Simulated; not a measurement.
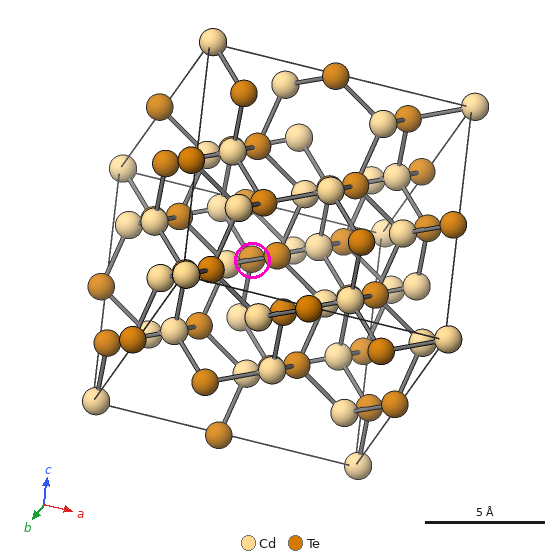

Shown here is a ball-and-stick view of the crystal, taken from a general direction. Lines trace the edges of the supercell. The host is CdTe, in a cell of 48 sites, and the cell is neutral. A ring marks the defect's site.

**Name the defect and give its surroundings.**

A cadmium vacancy. Around the empty site lie four Te at about 2.9 Å.

It goes back to a structure listed in the Materials Project, repeated into a supercell with a point defect put in. Earlier steps of the study, as a rule a relaxation of our own, may have changed the cell and positions, so they can lie some per cent off the listed ones. It was set up as input for a calculation with the program.

The PBE relaxation behind this was stopped at its time limit after 28 min of wall time on 4 threads of Intel Xeon at 2.5 GHz (Skylake/Cascade Lake). Shared machine; development build.
